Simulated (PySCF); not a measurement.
**Run report: Te, charges calculation**

The run: charges calculation of Te (P3₁21, 3 atoms in the cell). Method and program: Kohn-Sham DFT of a periodic cell in Gaussian orbitals, r2SCAN0, DZVP-MOLOPT-HYB/GTH-HYB (UZH), no spin polarisation (PySCF 2.14.0).

The structure derives from an entry of the Crystallography Open Database.

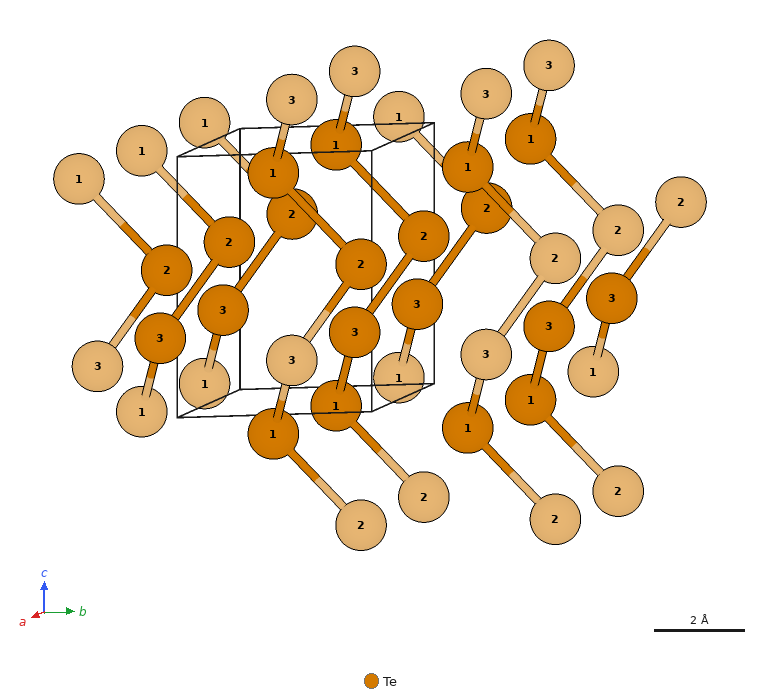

Figure 1. The structure (ball-and-stick view of the cell of the calculation, repeated 2 × 2 × 1, seen slightly off an axis; neighbours outside the cell are drawn fainter; atoms are numbered from 1 in the order of the input).

**Input file**
```python
import json
import numpy as np
from pyscf.pbc import gto, scf, dft, df

cell = gto.Cell()
cell.a = '''
  4.4540000000    0.0000000000    0.0000000000
 -2.2270000000    3.8572771485    0.0000000000
  0.0000000000    0.0000000000    5.9240000000'''
cell.atom = '''
Te   1.6279370000    2.8196695956    0.0000000000
Te  -0.5990630000    1.0376075529    3.9493333335
Te   1.1981260000    0.0000000000    1.9746666665'''
cell.unit = 'A'
cell.basis = 'DZVP-MOLOPT-HYB-GTH-q6'
cell.pseudo = 'GTH-HYB-q6'
cell.ke_cutoff = 40  # hartree
cell.exp_to_discard = 0.05
cell.precision = 1e-08
cell.max_memory = 5040  # MB
cell.verbose = 4
cell.build()

res = {}
kpts = cell.make_kpts([2, 2, 2])
mf = dft.KRKS(cell, kpts, xc='HYB_MGGA_XC_R2SCAN0', exxdiv='ewald')
mf = mf.density_fit()
mf.with_df._cderi = 'cderi.h5'  # three-centre integrals saved by an earlier run on this cell, basis and mesh
mf.grids = dft.gen_grid.UniformGrids(cell)
mf.conv_tol = 1e-07
mf.max_cycle = 60

mf.kernel()
res.update(converged=bool(mf.converged), e_tot=mf.e_tot, nelec=cell.nelectron, nao=cell.nao, mesh=list(map(int, cell.mesh)), a=cell.lattice_vectors().tolist(), coords=cell.atom_coords().tolist(),
           mo_energy=[np.real(x).tolist() for x in mf.mo_energy], mo_occ=[np.real(x).tolist() for x in mf.mo_occ])
res.update(kpts=cell.get_scaled_kpts(kpts).tolist())
res['parts'] = {k: float(np.real(v)) for k, v in mf.scf_summary.items() if np.isscalar(v)}
json.dump(res, open('results.json', 'w'))
if not mf.converged:
    raise SystemExit('SCF not converged')

print('levels (eV)')
for i, kp in enumerate(res['kpts'][:40]):
    print('k %7.4f %7.4f %7.4f  ' % tuple(kp), ' '.join('%.3f' % (x * 27.211386) for x in res['mo_energy'][i][:14]))

# Mulliken populations
dm, s = np.asarray(mf.make_rdm1()), np.asarray(mf.get_ovlp())
sites = cell.aoslice_by_atom()[:, 2:]
tot = np.einsum('kij,kji->i', dm, s).real / len(kpts)
res['mulliken'] = [cell.atom_charge(i) - tot[a0:a1].sum() for i, (a0, a1) in enumerate(sites)]
print('Mulliken charges', np.round(res['mulliken'], 5))
res['meta_lowdin'] = mf.mulliken_meta()[1].tolist()
res['done'] = True
json.dump(res, open('results.json', 'w'))
```

Run on 4 threads of Arm Neoverse V2, 24 GiB of memory available, shared host.

Launch command:
```bash
OMP_NUM_THREADS=4 python -u run.py > log
```

**The program's output**
```
Discarded 0 diffused primitive functions, 0 contracted functions

PySCF version 2.14.0

[INPUT] verbose = 4
[INPUT] num. atoms = 3
[INPUT] num. electrons = 18
[INPUT] charge = 0
[INPUT] spin (= nelec alpha-beta = 2S) = 0
[INPUT] symmetry False subgroup None
[INPUT] Mole.unit = A
[INPUT] Symbol           X                Y                Z      unit          X                Y                Z       unit  Magmom
[INPUT]  1 Te     1.627937000000   2.819669595600   0.000000000000 AA    3.076355078046   5.328403297447   0.000000000000 Bohr   0.0
[INPUT]  2 Te    -0.599063000000   1.037607552900   3.949333333500 AA   -1.132065001360   1.960794099761   7.463158374931 Bohr   0.0
[INPUT]  3 Te     1.198126000000   0.000000000000   1.974666666500 AA    2.264130002721   0.000000000000   3.731579186993 Bohr   0.0

nuclear repulsion = -24.80731247069
number of shells = 9
number of NR pGTOs = 108
number of NR cGTOs = 39
basis = DZVP-MOLOPT-HYB-GTH-q6
ecp = {}
lattice vectors  a1 [8.416840159, 0.000000000, 0.000000000]
                 a2 [-4.208420079, 7.289197397, 0.000000000]
                 a3 [0.000000000, 0.000000000, 11.194737562]
dimension = 3
low_dim_ft_type = None
Cell volume = 686.82
exp_to_discard = 0.05
rcut = 24.876352638599492 (nimgs = [4 4 3])
precision = 1e-08
pseudo = GTH-HYB-q6
ke_cutoff = 40
    = [25 25 33] mesh (20625 PWs)

******** <class 'pyscf.pbc.dft.krks.KRKS'> ********
method = KRKS
initial guess = minao
damping factor = 0
level_shift factor = 0
DIIS = <class 'pyscf.scf.diis.CDIIS'>
diis_start_cycle = 1
diis_space = 8
diis_damp = 0
SCF conv_tol = 1e-07
SCF conv_tol_grad = None
SCF max_cycles = 60
direct_scf = True
direct_scf_tol = 1e-13

******** PBC SCF flags ********
N kpts = 8
Exchange divergence treatment (exxdiv) = ewald
    madelung (= occupied orbital energy shift) = 0.15471153617100106
    Total energy shift due to Ewald probe charge = -1/2 * Nelec*madelung = -1.39240382554
DF object = <pyscf.pbc.df.df.GDF object>
XC functionals = HYB_MGGA_XC_R2SCAN0
small_rho_cutoff = 0
Uniform grid, mesh = [25 25 33]
Set gradient conv threshold to 0.000316228

******** <class 'pyscf.pbc.df.rsdf_builder._RSNucBuilder'> ********
mesh = [13 13 17] (2873 PWs)
ke_cutoff = 10.030765610951665
omega = 0.4016656635726124
exclude_d_aux = False
exclude_dd_block = True
j2c_eig_always = False
has_long_range = True
nelec by numeric integration = 17.99983925198419
init E= -12.8162836990458
  HOMO = 0.284581416707  LUMO = 0.298728682455  gap/eV = 0.38497
nelec by numeric integration = 18.00000000000916
cycle= 1 E= -24.4854867343411  delta_E= -11.7  |g|= 0.807  |ddm|= 13.1
  HOMO = 0.195928240215  LUMO = 0.264435873922  gap/eV = 1.86419
nelec by numeric integration = 18.0000000000122
cycle= 2 E= -24.5183643727917  delta_E= -0.0329  |g|= 0.105  |ddm|= 1.59
  HOMO = 0.199593629121  LUMO = 0.271678446404  gap/eV = 1.96153
nelec by numeric integration = 18.00000000001227
cycle= 3 E= -24.5190266850729  delta_E= -0.000662  |g|= 0.0529  |ddm|= 0.466
  HOMO = 0.199776542603  LUMO = 0.271694814696  gap/eV = 1.95700
nelec by numeric integration = 18.000000000012307
cycle= 4 E= -24.5192156192379  delta_E= -0.000189  |g|= 0.00409  |ddm|= 0.135
  HOMO = 0.199715504879  LUMO = 0.271875504019  gap/eV = 1.96357
nelec by numeric integration = 18.000000000012303
cycle= 5 E= -24.5192204013795  delta_E= -4.78e-06  |g|= 0.000671  |ddm|= 0.0483
  HOMO = 0.199708165729  LUMO = 0.271914322469  gap/eV = 1.96483
nelec by numeric integration = 18.000000000012303
cycle= 6 E= -24.5192206410408  delta_E= -2.4e-07  |g|= 3.56e-05  |ddm|= 0.014
  HOMO = 0.19970810556  LUMO = 0.271914623028  gap/eV = 1.96484
nelec by numeric integration = 18.000000000012303
cycle= 7 E= -24.5192206416193  delta_E= -5.79e-10  |g|= 3.35e-06  |ddm|= 0.000646
  HOMO = 0.199708174985  LUMO = 0.271914546195  gap/eV = 1.96484
nelec by numeric integration = 18.000000000012307
Extra cycle  E= -24.5192206416245  delta_E= -5.13e-12  |g|= 9.58e-07  |ddm|= 4.75e-05
converged SCF energy = -24.5192206416245
levels (eV)
k  0.0000  0.0000  0.0000   -9.709 -5.910 -5.910 2.050 2.507 2.507 3.615 3.615 4.506 8.135 8.135 8.905 14.294 14.294
k  0.0000  0.0000  0.5000   -8.697 -8.697 -3.404 1.119 2.527 2.527 3.949 4.343 4.343 7.399 7.785 7.785 12.671 14.338
k  0.0000  0.5000  0.0000   -8.495 -6.774 -5.620 0.035 0.561 1.435 1.600 4.425 4.629 8.004 8.051 10.883 11.878 18.105
k  0.0000  0.5000  0.5000   -7.960 -7.524 -5.542 -0.968 1.387 1.461 2.823 3.174 5.434 7.810 9.062 9.843 14.381 14.996
k  0.5000  0.0000  0.0000   -8.495 -6.774 -5.620 0.035 0.561 1.435 1.600 4.425 4.629 8.004 8.051 10.883 11.878 18.105
k  0.5000  0.0000  0.5000   -7.960 -7.524 -5.542 -0.968 1.387 1.461 2.823 3.174 5.434 7.810 9.062 9.843 14.381 14.996
k  0.5000  0.5000  0.0000   -8.495 -6.774 -5.620 0.035 0.561 1.435 1.600 4.425 4.629 8.004 8.051 10.883 11.878 18.105
k  0.5000  0.5000  0.5000   -7.960 -7.524 -5.542 -0.968 1.387 1.461 2.823 3.174 5.434 7.810 9.062 9.843 14.381 14.996
Mulliken charges [-0. -0.  0.]
 ** Mulliken pop on meta-lowdin orthogonal AOs **
 ** Mulliken pop  **
pop of  0 Te 5s           1.82860
pop of  0 Te 6s           0.13131
pop of  0 Te 5px          1.27260
pop of  0 Te 5py          1.08281
pop of  0 Te 5pz          0.97632
pop of  0 Te 6px          0.25848
pop of  0 Te 6py          0.20571
pop of  0 Te 6pz          0.17749
pop of  0 Te 5dxy         0.01195
pop of  0 Te 5dyz         0.02084
pop of  0 Te 5dz^2        0.00963
pop of  0 Te 5dxz         0.01421
pop of  0 Te 5dx2-y2      0.01004
pop of  1 Te 5s           1.82860
pop of  1 Te 6s           0.13131
pop of  1 Te 5px          1.27260
pop of  1 Te 5py          1.08281
pop of  1 Te 5pz          0.97632
pop of  1 Te 6px          0.25848
pop of  1 Te 6py          0.20571
pop of  1 Te 6pz          0.17749
pop of  1 Te 5dxy         0.01195
pop of  1 Te 5dyz         0.02084
pop of  1 Te 5dz^2        0.00963
pop of  1 Te 5dxz         0.01421
pop of  1 Te 5dx2-y2      0.01004
pop of  2 Te 5s           1.82860
pop of  2 Te 6s           0.13131
pop of  2 Te 5px          0.98791
pop of  2 Te 5py          1.36750
pop of  2 Te 5pz          0.97632
pop of  2 Te 6px          0.17933
pop of  2 Te 6py          0.28486
pop of  2 Te 6pz          0.17749
pop of  2 Te 5dxy         0.00908
pop of  2 Te 5dyz         0.01090
pop of  2 Te 5dz^2        0.00963
pop of  2 Te 5dxz         0.02415
pop of  2 Te 5dx2-y2      0.01291
 ** Mulliken atomic charges  **
charge of    0Te =     -0.00000
charge of    1Te =     -0.00000
charge of    2Te =      0.00000
```

**Summary**

```csv
quantity,value
outcome,converged
space group (tolerance 0.01 Å),P3₁21 (152)
electrons treated,18
free energy,−667.2020 eV
total energy,−667.2020 eV
Fermi energy,5.434 eV
gap on the k-point mesh,1.96 eV
wall time,9.9 s (CPU time 31 s)
peak memory,0.59 GiB
```

Points of doubt noted for this run: coarse mesh. The k-point mesh is coarse for a cell of this size, so the results may not be converged.
